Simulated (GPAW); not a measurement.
## Electronic structure of TaS2 in real space

```
CELL_PARAMETERS angstrom
3.35000 0.00000 0.00000
-1.67500 2.90119 0.00000
0.00000 0.00000 5.86000
ATOMIC_POSITIONS crystal
Ta 0.00000 0.00000 0.00000
S 0.66667 0.33333 0.75000
S 0.33333 0.66667 0.25000
```

Space group P-3m1; not relaxed (largest force 1.0 eV/Å); computed pressure about 5 GPa in this cell.

These are results of Kohn-Sham DFT of a periodic cell, PBEsol, PAW data sets made by gpaw-setup for the functional (GPAW), not measurements.

Core electrons are frozen (PAW), and the valence fields are smoothed inside the atomic spheres.

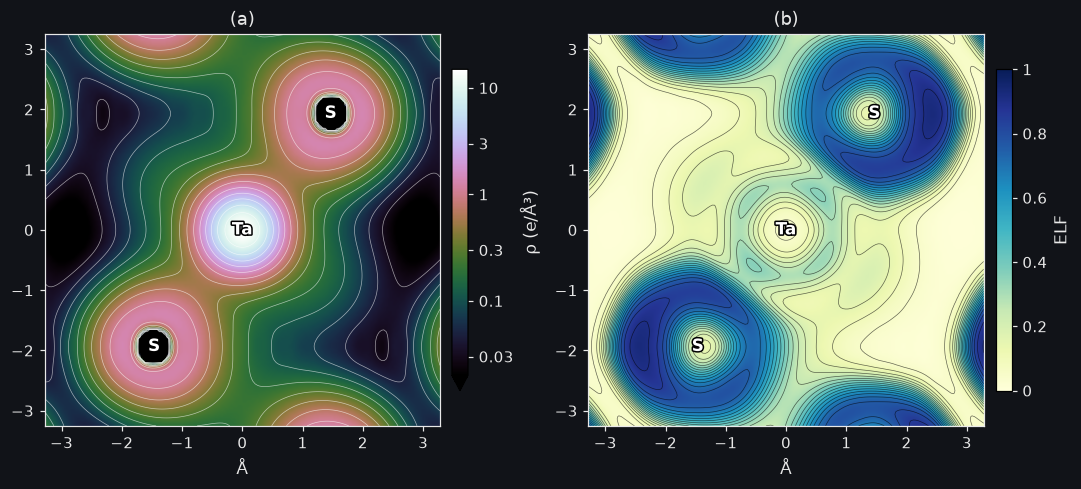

Figure 1. (a) valence pseudo-density; (b) electron localisation function on the (110) plane of the conventional cell.

### Read the bonding off the picture.

Atoms in the plane: Ta and S. Ta–S (2.43 Å): ρ is about 0.57 e/Å³ halfway; the ELF peaks at about 0.80 in the valence shell of S, 0.8 Å from its nucleus, and is about 0.40 at the midpoint. Between the atoms the lowest density in this plane is 0.01 e/Å³.

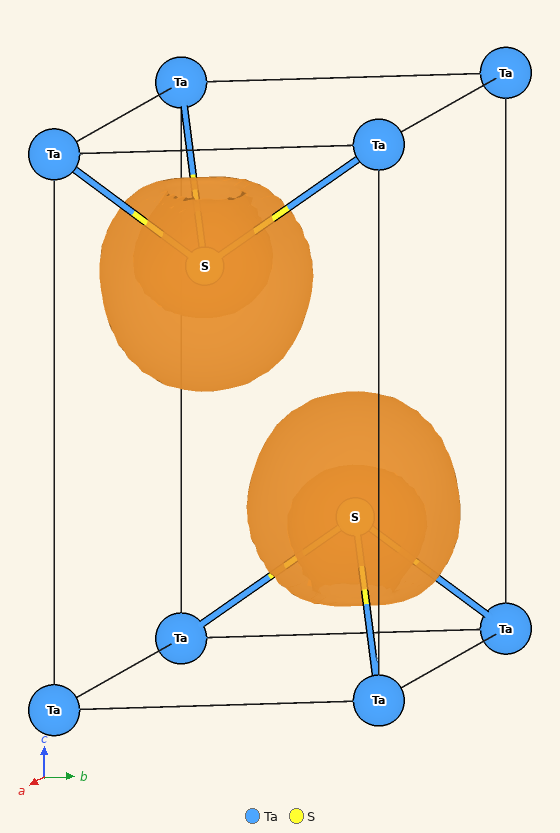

Figure 2. Isosurface of the ELF at 0.75 (orange), seen slightly off an axis. Only the valence region is drawn (cores and ρ < 0.01 e/Å³ removed). Sticks mark near contacts.

### Where are the electrons localised?

The surface consists of two regions wrapped around S (the valence shell of each), counted in one cell of 3 atoms. Regions shared between cells count once.

The PBEsol single point behind this (3 atoms in its input) took 79 s of wall time on one thread of Intel Xeon at 2.5 GHz (Skylake/Cascade Lake). The host was shared with other jobs, which can slow a run.
